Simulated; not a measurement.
## Run report: TaCo2, band-structure calculation (part 2 of 2)

The same run, continued: TaCo2 (12 atoms in the cell); DFT PBE, scalar-relativistic, plane waves, PAW, spin-polarised; cutoff 420 eV, 12×12×6 k-mesh, Gaussian smearing of 0.1 eV, collinear spins. The structure comes from a database or a generator, so it may or may not be a known phase.

Geometry of the input (Å; fractional positions):
```
4.7648  0.0000  0.0000
-2.3824  4.1265  0.0000
0.0000  0.0000  7.7430
Ta 0.6667  0.3333  0.5650
Ta 0.3333  0.6667  0.4350
Ta 0.6667  0.3333  0.9350
Ta 0.3333  0.6667  0.0650
Co 0.1684  0.3368  0.7500
Co 0.1684  0.8316  0.7500
Co 0.8316  0.6632  0.2500
Co 0.3368  0.1684  0.2500
Co 0.6632  0.8316  0.7500
Co 0.0000  0.0000  0.5000
Co 0.8316  0.1684  0.2500
Co 0.0000  0.0000  0.0000
```

## Log, continued
```
  k-point 1 ↑: bands = ["-74.9625", "-74.9586", "-74.9097", "-74.9097", "-74.9096", "-74.9096", "-74.7965", "-74.7925", "-48.0577", "-48.0373", "-48.0004", "-47.9795", "-38.5055", "-38.4640", "-38.3419", "-38.3059", "-38.3059", "-38.3016", "-38.3016", "-38.2238", "-38.2026", "-38.2026", "-38.1669", "-38.1669", "-38.1381", "-38.1151", "-38.1150", "-38.0983", "-38.0983", "-38.0887", "-38.0887", "-38.0611", "-38.0059", "-38.0059", "-37.9840", "-37.9840", "-14.7401", "-14.7331", "-14.7331", "-14.7289", "-14.6976", "-14.6976", "-14.3692", "-14.3692", "-14.3490", "-14.3318", "-14.3318", "-14.3295", "10.9404", "12.8925", "14.3118", "15.2959", "15.4078", "15.6218", "15.6218", "15.6431", "15.6431", "16.0440", "16.0732", "16.7082", "16.8762", "16.8762", "17.0986", "17.0986", "17.1918", "17.1918", "17.2510", "17.3691", "17.3691", "17.4415", "17.4415", "17.7850", "17.7850", "18.2262", "18.2901", "18.2901", "18.3618", "18.3618", "18.7824", "18.9795", "19.0768", "19.0768", "19.2461", "19.2461", "19.2762", "19.2762", "19.3050", "19.3284", "19.3284", "19.3634", "19.3945", "19.5007", "19.5007", "19.8917", "19.8917", "20.1035", "20.2937", "20.2937", "20.6874", "20.6874", "20.7190", "20.7192", "21.0240", "21.0240", "21.2370", "21.2370", "21.8510", "22.4822", "23.8501", "23.8501", "23.8698", "23.8698", "24.3663", "25.7022", "25.7022", "26.9967", "27.5320", "28.0034", "28.1554", "28.1554", "28.8048", "29.0250", "29.0250", "29.1890"]
  k-point 2 ↑: bands = ["-74.9617", "-74.9594", "-74.9096", "-74.9096", "-74.9096", "-74.9096", "-74.7956", "-74.7933", "-48.0544", "-48.0431", "-47.9944", "-47.9829", "-38.4989", "-38.4761", "-38.3190", "-38.3051", "-38.3051", "-38.3027", "-38.3027", "-38.2558", "-38.1959", "-38.1959", "-38.1757", "-38.1757", "-38.1151", "-38.1150", "-38.1126", "-38.0951", "-38.0951", "-38.0899", "-38.0899", "-38.0721", "-38.0010", "-38.0010", "-37.9884", "-37.9884", "-14.7370", "-14.7305", "-14.7262", "-14.7262", "-14.7057", "-14.7057", "-14.3607", "-14.3607", "-14.3457", "-14.3391", "-14.3391", "-14.3344", "11.2121", "12.2205", "14.8496", "15.2362", "15.4161", "15.6609", "15.6609", "15.6710", "15.6710", "15.8154", "16.3599", "16.7985", "16.9144", "16.9144", "17.0319", "17.0319", "17.2402", "17.2402", "17.3335", "17.3335", "17.3741", "17.3741", "17.3828", "17.5597", "17.5597", "18.0966", "18.3873", "18.3873", "18.4157", "18.4157", "18.5368", "18.7642", "19.0954", "19.0954", "19.2184", "19.2184", "19.2685", "19.2685", "19.3173", "19.3509", "19.3770", "19.3770", "19.5528", "19.5528", "19.6790", "20.0094", "20.0094", "20.3516", "20.3516", "20.5720", "20.6073", "20.6073", "20.7190", "20.7191", "20.9916", "20.9916", "21.0895", "21.1720", "21.1720", "21.9951", "23.8218", "23.8218", "23.8386", "23.8386", "25.1852", "26.1546", "26.1546", "26.4799", "27.5081", "27.5081", "27.9558", "28.2483", "29.0286", "29.1955", "29.1955", "29.5804"]
  k-point 75 ↓: bands = ["-75.6448", "-75.6448", "-75.3831", "-75.3831", "-75.3758", "-75.3758", "-75.3561", "-75.3561", "-48.0126", "-48.0126", "-47.9878", "-47.9878", "-39.0934", "-39.0934", "-38.8655", "-38.8655", "-38.8596", "-38.8596", "-38.7638", "-38.7638", "-38.7352", "-38.7352", "-38.6508", "-38.6508", "-38.6249", "-38.6249", "-38.6101", "-38.6101", "-38.6008", "-38.6008", "-38.5868", "-38.5868", "-38.5728", "-38.5728", "-38.5685", "-38.5685", "-14.7549", "-14.7549", "-14.7467", "-14.7467", "-14.5890", "-14.5890", "-14.4342", "-14.4342", "-14.2725", "-14.2725", "-14.2587", "-14.2587", "14.1480", "14.1480", "14.4826", "14.4826", "14.5736", "14.5736", "15.3073", "15.3073", "16.0230", "16.0230", "16.3817", "16.3817", "16.4539", "16.4539", "16.7972", "16.7972", "16.9422", "16.9422", "16.9649", "16.9649", "16.9878", "16.9878", "17.1069", "17.1069", "17.1962", "17.1962", "17.4236", "17.4236", "17.6322", "17.6322", "18.1477", "18.1477", "18.2057", "18.2057", "18.2993", "18.2993", "18.4248", "18.4248", "18.7814", "18.7814", "18.9192", "18.9192", "19.4334", "19.4334", "19.6447", "19.6447", "20.0176", "20.0176", "20.2256", "20.2256", "20.3231", "20.3231", "20.5255", "20.5255", "21.3131", "21.3131", "21.5707", "21.5707", "22.7049", "22.7049", "23.0393", "23.0393", "23.2194", "23.2194", "23.3016", "23.3016", "24.0500", "24.0500", "26.0743", "26.0743", "28.5090", "28.5090", "29.9041", "29.9041", "29.9294", "29.9294"]
--- Löwdin populations: 12 sites ---
  site symbol       q [e]    m [muB]
     0     Ta     13.0100     0.0594
     1     Ta     13.0100     0.0594
     2     Ta     13.0100     0.0594
     3     Ta     13.0100     0.0594
     4     Co     16.7364    -0.3689
     5     Co     16.7364    -0.3689
     6     Co     16.7364    -0.3689
     7     Co     16.7364    -0.3689
     8     Co     16.7364    -0.3689
     9     Co     16.7031    -0.6993
    10     Co     16.7364    -0.3689
    11     Co     16.7031    -0.6993
  spilling = 0.011358 (of n_electrons = 188.000000)
```

## File populations.tsv
```
# site	symbol	l	j	q_up	q_dn
# orbitals = lowdin
# n_electrons = 188.000000
# spilling = 0.011358
0	Ta	0_5S	-	0.981096	0.981021
0	Ta	0_6S	-	0.485733	0.487210
0	Ta	1_5P	-	2.993598	2.993200
0	Ta	2_5D	-	2.074279	2.013885
1	Ta	0_5S	-	0.981096	0.981021
1	Ta	0_6S	-	0.485733	0.487210
1	Ta	1_5P	-	2.993598	2.993200
1	Ta	2_5D	-	2.074279	2.013885
2	Ta	0_5S	-	0.981096	0.981021
2	Ta	0_6S	-	0.485733	0.487210
2	Ta	1_5P	-	2.993598	2.993200
2	Ta	2_5D	-	2.074279	2.013885
3	Ta	0_5S	-	0.981096	0.981021
3	Ta	0_6S	-	0.485733	0.487210
3	Ta	1_5P	-	2.993598	2.993200
3	Ta	2_5D	-	2.074279	2.013885
4	Co	0_3S	-	0.990485	0.990370
4	Co	0_4S	-	0.436874	0.431539
4	Co	1_3P	-	2.998141	2.998218
4	Co	2_3D	-	3.758252	4.132527
5	Co	0_3S	-	0.990485	0.990370
5	Co	0_4S	-	0.436874	0.431539
5	Co	1_3P	-	2.998141	2.998218
5	Co	2_3D	-	3.758252	4.132527
6	Co	0_3S	-	0.990485	0.990370
6	Co	0_4S	-	0.436874	0.431539
6	Co	1_3P	-	2.998141	2.998218
6	Co	2_3D	-	3.758252	4.132527
7	Co	0_3S	-	0.990485	0.990370
7	Co	0_4S	-	0.436874	0.431539
7	Co	1_3P	-	2.998141	2.998218
7	Co	2_3D	-	3.758252	4.132527
8	Co	0_3S	-	0.990485	0.990370
8	Co	0_4S	-	0.436874	0.431539
8	Co	1_3P	-	2.998141	2.998218
8	Co	2_3D	-	3.758252	4.132527
9	Co	0_3S	-	0.990567	0.990366
9	Co	0_4S	-	0.428032	0.427087
9	Co	1_3P	-	2.998215	2.998159
9	Co	2_3D	-	3.585083	4.285562
10	Co	0_3S	-	0.990485	0.990370
10	Co	0_4S	-	0.436874	0.431539
10	Co	1_3P	-	2.998141	2.998218
10	Co	2_3D	-	3.758252	4.132527
11	Co	0_3S	-	0.990567	0.990366
11	Co	0_4S	-	0.428032	0.427087
11	Co	1_3P	-	2.998215	2.998159
11	Co	2_3D	-	3.585083	4.285562
```

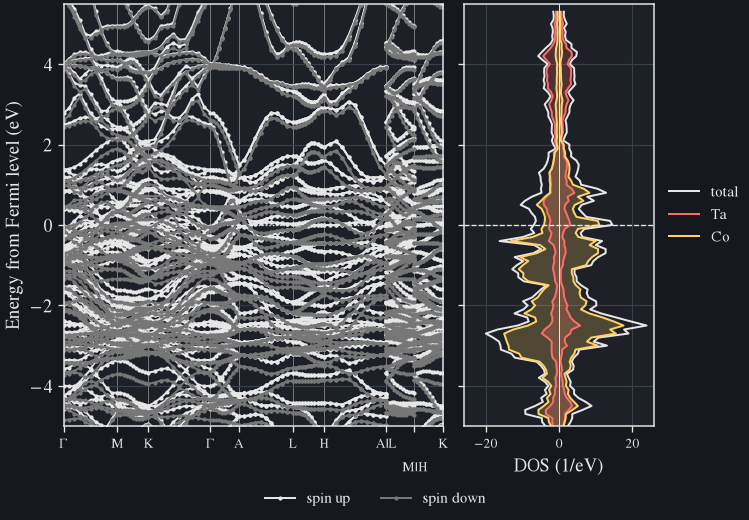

*Band structure along Γ–M–K–Γ–A–L–H–A|L–M|H–K and density of states (projected on Löwdin-orthogonalised atomic shells), with energies from the Fermi level.*

Bands cross the Fermi level: a metal at this level of theory.

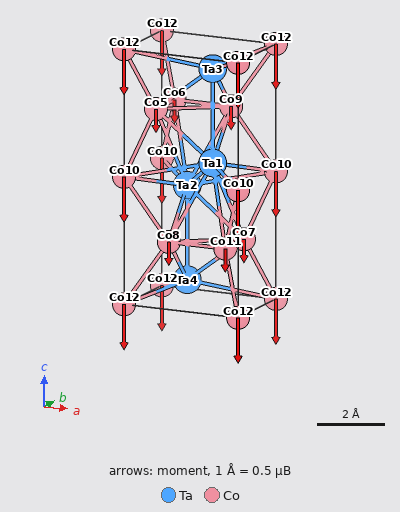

*Magnetic moments of the sites as red arrows (ball-and-stick view of the cell of the calculation, seen slightly off an axis; atoms are numbered from 1 in the order of the input); small moments hardly show. The run is collinear, so the axis drawn is arbitrary.*

Site moments: Co10, Co12 (−0.70 μB); Co5, Co6, Co7, Co8, Co9, Co11 (−0.37 μB). They are counted near the atoms and needn't add up to the moment of the cell.

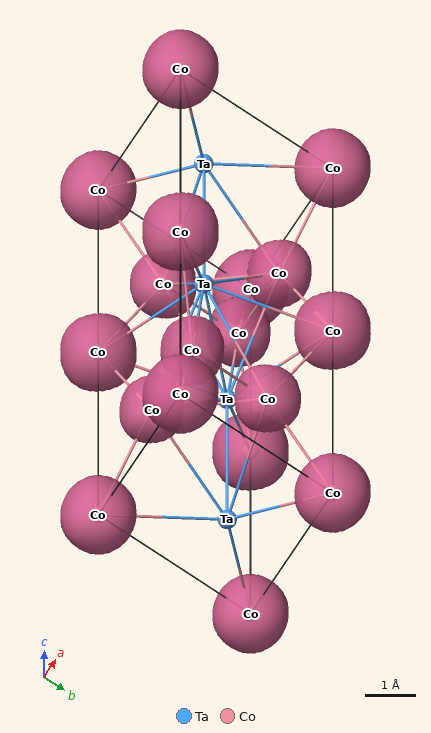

*Isosurfaces of the spin density at +0.06 (teal) and −0.06 e/Å³ (pink), seen at an oblique angle. Sticks mark near contacts. The outline is the cell set on symmetry axes.*

The cell of the calculation (12 atoms) carries 3.3 μB net. Only one sign reaches the isovalue. The plotted fields are those of the smooth pseudo-waves, so they aren't physical inside the PAW spheres.

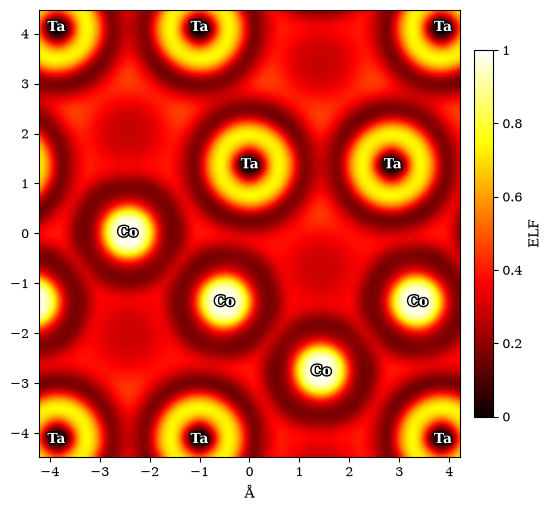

*ELF on the (110) plane of the conventional cell.*

The section cuts through Ta and Co sites. Co–Co (2.38 Å): the ELF is about 0.30 at the midpoint (no localised pair between them). Ta–Co (2.80 Å): the ELF is about 0.30 at the midpoint; no localised pair between them. Ta–Ta (2.87 Å): the ELF is about 0.25 at the midpoint (no localised pair between them). Co–Co (2.38 Å): the ELF is about 0.30 at the midpoint; no shared electron pair. Ta–Ta (2.93 Å): the ELF is about 0.30 at the midpoint (no localised pair between them). The strong features right at Ta and Co lie inside the PAW spheres (semicore, d or f shells) and say nothing about bonding.

## Results in brief

| quantity | value |
| --- | --- |
| outcome | converged |
| space group (tolerance 0.01 Å) | P6₃/mmc (194) |
| electrons treated | 188 |
| free energy | −80740.9411 eV |
| Fermi energy | 19.879 eV |
| gap on the k-point mesh | none (metallic) |
| net moment of the cell | −3.28 μB |
| integrated absolute moment | 4.04 μB |
| pressure | −0.02 GPa |
| largest force (length of the vector) | 0.004 eV/Å |
| wall time | 2.4 min (CPU time 9.2 min) |
| peak memory | 2.5 GiB |

Warnings of the run: no lower state was ruled out. Spin–orbit coupling is left out, which matters for Ta.

Hardware: 4 threads of Intel Xeon Platinum 8259CL (Skylake/Cascade Lake). The host was shared, and the program was a development build.
